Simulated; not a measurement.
BiPO₄

The calculation's input:

```
crystal:
  lattice:
    - [4.71743585, 0.0, 0.0]
    - [0.0, 7.16706684, 0.0]
    - [-0.4441647008, 0.0, 4.7006794502]
  atoms:
    - { symbol: Bi, position: [0.13366338, 0.75, 0.13618007] }
    - { symbol: Bi, position: [0.86633662, 0.25, 0.86381993] }
    - { symbol: P, position: [0.65434891, 0.75, 0.65834436] }
    - { symbol: P, position: [0.34565109, 0.25, 0.34165564] }
    - { symbol: O, position: [0.33445128, 0.75, 0.69080503] }
    - { symbol: O, position: [0.66554872, 0.25, 0.30919497] }
    - { symbol: O, position: [0.31299477, 0.25, 0.66111444] }
    - { symbol: O, position: [0.1926128, 0.08206352, 0.18849952] }
    - { symbol: O, position: [0.8073872, 0.58206352, 0.81150048] }
    - { symbol: O, position: [0.8073872, 0.91793648, 0.81150048] }
    - { symbol: O, position: [0.68700523, 0.75, 0.33888556] }
    - { symbol: O, position: [0.1926128, 0.41793648, 0.18849952] }
hamiltonian:
  xc: pbesol
  pseudopotentials: { kind: paw }
kpoints:
  mp_grid: { grid: [6, 4, 6] }
scf:
  occupations: { method: fermi_dirac, width: 0.05 }
output:
  forces: true
  stress: true
  eigenvalues: true
  write_density: true
  write_potential: true
  elf: true
  volumetric_format: npy
relax:
  f_tol: 0.01
  max_steps: 40
  cell: { stress_tol: 0.05 }
```

Command:

```sh
dft run input.yaml --threads 4 --pin off --max-ram 11264MiB --backend cpu --events-out ev --progress --plain --runs-dir out
```

Below, planes, directions and counts refer to the conventional cell (a = 4.72 Å, b = 7.20 Å, c = 4.73 Å, α = 90.00°, β = 95.49°, γ = 90.00°).

The fields are those of the run's last geometry, not of the input's.

Space group P2₁/m; a structure from a database of computed crystals, not necessarily the ambient phase.

Level of theory: Kohn-Sham DFT of a periodic cell, PBEsol, built-in PAW.

In a PAW calculation such maps are meaningful between the atoms, not at the nuclei.

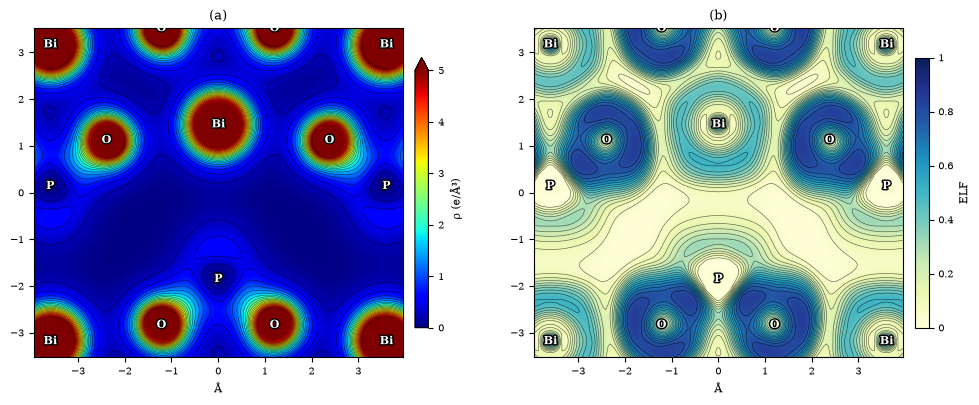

Figure 1. (a) valence electron density; (b) electron localisation function on the (101̄) plane of the conventional cell.

What does the map show?

Answer. The section cuts through Bi, P and O sites.
P–O (1.56 Å): ρ is about 1.7 e/Å³ halfway; the ELF peaks at about 0.85 between the atoms: a short, strongly polar bond.
Bi–O (2.39 Å): ρ at the midpoint is about 0.42 e/Å³; the ELF is about 0.20 at the midpoint: no localised pair shows between them.
Between the atoms the lowest density in this plane is 0.02 e/Å³.
The features right at Bi lie inside the PAW spheres, where the map follows smoothed inner orbitals and isn't to be read closely.

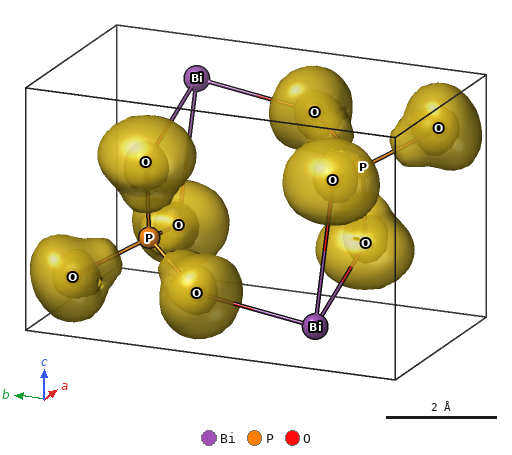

Figure 2. Isosurface of the electron localisation function at 0.75 (yellow), seen at an oblique angle. Only the valence region is drawn (cores and ρ < 0.01 e/Å³ removed). Sticks mark near contacts.

Identify the bonds, lone pairs and shells in this picture.

Answer. At this value the surface marks out eight regions on O in which the atom's valence shell and bonds are merged, counted in one cell of 12 atoms. Regions shared between cells count once. Along the contacts the grid gives the following. P–O (1.54 Å): the ELF peaks at about 0.85 between the atoms: a short, strongly polar bond.

Does the calculation make it a metal, or give it a gap?

Answer. It is gapped, with a Kohn–Sham gap of 3.8 eV on the k-point mesh (the band edges may lie off the mesh, which would make the gap smaller).

Time and hardware: the PBEsol cell relaxation behind this (12 atoms in its input) took 84 s (wall time) on 4 threads of Intel Xeon Platinum 8488C (Sapphire Rapids), with a peak memory of 0.86 GiB. The host was shared, and the program was a development build.
